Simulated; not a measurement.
Input

```
crystal:
  lattice:
    - [2.5539396017, 0.0, 0.0]
    - [-1.2769698009, 2.2117765748, 0.0]
    - [0.0, 0.0, 4.226855]
  atoms:
    - { symbol: B, position: [0.66666667, 0.33333333, 0.999724] }
    - { symbol: B, position: [0.33333333, 0.66666667, 0.499724] }
    - { symbol: "N", position: [0.66666667, 0.33333333, 0.625276] }
    - { symbol: "N", position: [0.33333333, 0.66666667, 0.125276] }
basis:
  ecutwfc: 420
  fft_grid_basis: typed
kpoints:
  mp_grid: { grid: [15, 15, 8] }
hamiltonian:
  xc: pbe
  pseudopotentials: { kind: paw }
scf:
  occupations: { method: gaussian, width: 0.05 }
output:
  forces: true
  stress: true
  eigenvalues: true
  bader: true
  write_density: true
  volumetric_format: npy
  elf: true
```

Command:

```sh
dft run input.yaml --threads 1 --pin off --max-ram 3072MiB --backend cpu --events-out ev --progress --plain --runs-dir out
```

The picture shows the conventional cell (a = 2.55 Å, b = 2.55 Å, c = 4.23 Å, α = 90.00°, β = 90.00°, γ = 120.00°).

Space group P6_3mc. This isn't the usual form at ambient conditions. The cell comes from a database of computed structures, not from a measurement.

Theory: DFT PBE, scalar-relativistic, plane waves, PAW.

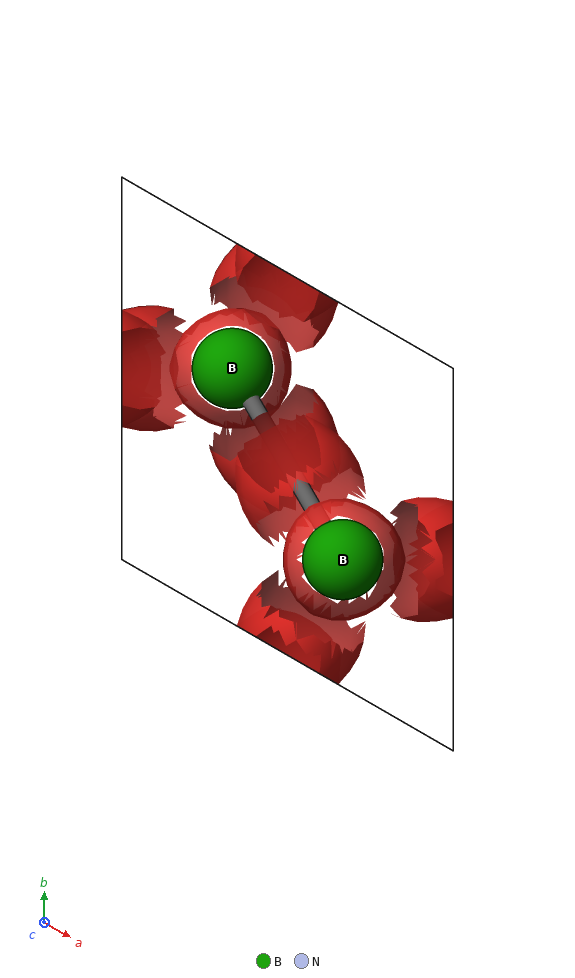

BN. Bonding charge density, ρ(crystal) − Σ ρ(neutral atoms): red surfaces at +0.15, none at −0.15 e/Å³, in the conventional cell seen along the c axis (the regions close to the nuclei are left out). Cores are masked to 0.7 Å (B) and 0.6 Å (N).

The plotted fields are those of the smooth pseudo-waves, so they aren't physical inside the PAW spheres.

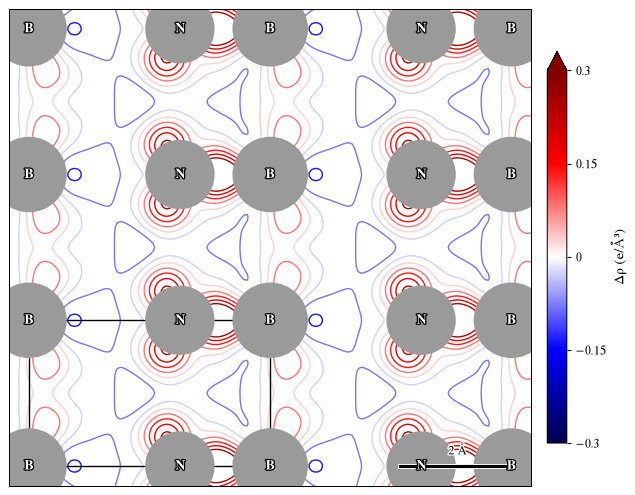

The same field as a map on the (11̄0) plane of the conventional cell, with grey discs over the atomic cores.

### Where does charge go when the atoms form this crystal?

B–N (1.57 Å): Δρ is +0.39 e/Å³ at the midpoint, with a peak of 0.43 e/Å³ 0.6 Å from N: bond charge of a polar bond.
Over the whole cell, outside the masked cores, the largest gain lies at the edge of the masked core of N, and the largest loss, 0.13 e/Å³, lies 0.9 Å from a boron nucleus and 1.4 Å from a nitrogen one.
In all about 0.25 e an atom is rearranged against the free atoms.
Bader charges: B +2.16 and N −2.16 e.

Time and hardware: the run behind this (4 atoms in its input) needed 38 s on one thread of Arm Neoverse V1. The host was shared with other jobs. The program was a development build.
